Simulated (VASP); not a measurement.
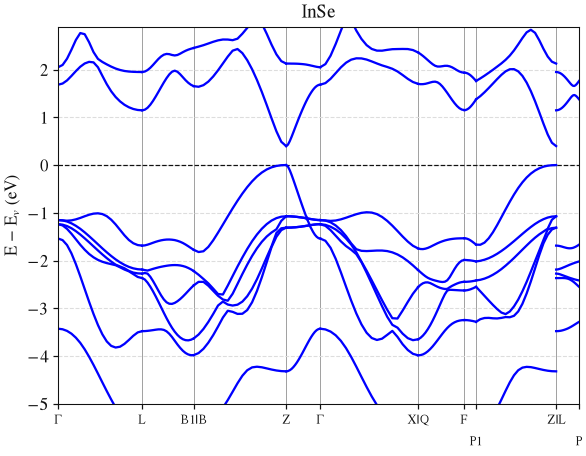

Band structure. Energies are counted from the top of the valence band.

The VASP input:

POSCAR:
```
InSe                                    
1.0
    2.0000000000      1.1547005400      8.4400000000
   -2.0000000000      1.1547005400      8.4400000000
    0.0000000000     -2.3094010800      8.4400000000
  In              Se            
     2     2
Direct
     0.0008038200908641    0.0008038200908641    0.0008038200908641
     0.1105332268409801    0.1105332268409801    0.1105332268409801
     0.6167221722670941    0.6167221722670941    0.6167221722670941
     0.8279407808010661    0.8279407808010661    0.8279407808010661
```

INCAR.step1:
```
SYSTEM = InSe
  ALGO = Normal
  EDIFF = 1E-7
  ENCUT = 520
  GGA = PS
  ISIF = 2
  ISMEAR = 0
  IVDW = 12
  LASPH = .TRUE.
  LCHARG = .TRUE.
  LREAL = .FALSE.
  LWAVE = .FALSE.
  NELM = 80
  PREC = Accurate
  SIGMA = 0.02
```

KPOINTS.step1:
```
k-points
0
G
  9 9 9
  0 0 0
```

INCAR.step2:
```
SYSTEM = InSe
  ALGO = Normal
  EDIFF = 1E-7
  ENCUT = 520
  GGA = PS
  ICHARG = 11
  ISIF = 2
  ISMEAR = 0
  IVDW = 12
  LASPH = .TRUE.
  LCHARG = .FALSE.
  LREAL = .FALSE.
  LWAVE = .FALSE.
  NELM = 80
  PREC = Accurate
  SIGMA = 0.05
```

KPOINTS.step2:
```
path GLB1,BZGX,QFP1Z,LP
20
line-mode
reciprocal
 0.0000000000  0.0000000000  0.0000000000  G
 0.5000000000  0.0000000000  0.0000000000  L

 0.5000000000  0.0000000000  0.0000000000  L
 0.5000000000  0.1791451725 -0.1791451725  B1

 0.8208548275  0.5000000000  0.1791451725  B
 0.5000000000  0.5000000000  0.5000000000  Z

 0.5000000000  0.5000000000  0.5000000000  Z
 0.0000000000  0.0000000000  0.0000000000  G

 0.0000000000  0.0000000000  0.0000000000  G
 0.3395725862  0.0000000000 -0.3395725862  X

 0.6604274138  0.3395725862  0.0000000000  Q
 0.5000000000  0.5000000000  0.0000000000  F

 0.5000000000  0.5000000000  0.0000000000  F
 0.6604274138  0.6604274138  0.1791451725  P1

 0.6604274138  0.6604274138  0.1791451725  P1
 0.5000000000  0.5000000000  0.5000000000  Z

 0.5000000000  0.0000000000  0.0000000000  L
 0.8208548275  0.3395725862  0.3395725862  P
```

System: InSe, space group R3m (No. 160), 4 atoms in the primitive cell.

Computed with VASP 6.6.1: PBEsol with D3(BJ) dispersion, VASP PAW PBE potentials, release 64 (In_d, Se), no spin polarisation, no spin-orbit coupling, 9×9×9 k mesh, 520 eV cutoff, Gaussian smearing of 0.02 eV.

Is there a gap? Give its size, its kind and where the band edges lie.

The bands leave a gap. The gap along this path is 0.40 eV and direct: both edges lie at Z.

How many bands meet at the valence-band top?

The top valence level at Z is a single band, not degenerate (spin aside).

What are the direct gaps at Γ, P1 and F?

The direct gaps are 2.84 eV at Γ, 3.04 eV at P1 and 2.69 eV at F.

How much do the top valence band and the lowest conduction band disperse along the path?

The top valence band spans 1.8 eV and the lowest conduction band 2.0 eV.

The PAW data sets were made with another functional. Spin-orbit coupling is left out, which matters for In and Se. LDA, GGA and most meta-GGA functionals understate gaps. The cell was derived from a database entry in an earlier step, so it needn't be the measured one. In reduced coordinates of the cell that was run, L is (0.5, 0, 0), B1 is (0.5, 0.179, −0.179), B is (0.821, 0.5, 0.179), Z is (0.5, 0.5, 0.5), X is (0.34, 0, −0.34), Q is (0.66, 0.34, 0), F is (0.5, 0.5, 0), P1 is (0.66, 0.66, 0.179) and P is (0.821, 0.34, 0.34).

Time and hardware: the PBEsol+D3(BJ) band structure behind this (4 atoms in its input) took 31 min (wall time) on one MPI rank of Intel Xeon Platinum 8488C (Sapphire Rapids). Launch command: `mpirun -np 1 vasp_std > vasp.out`. The host was shared with other jobs.
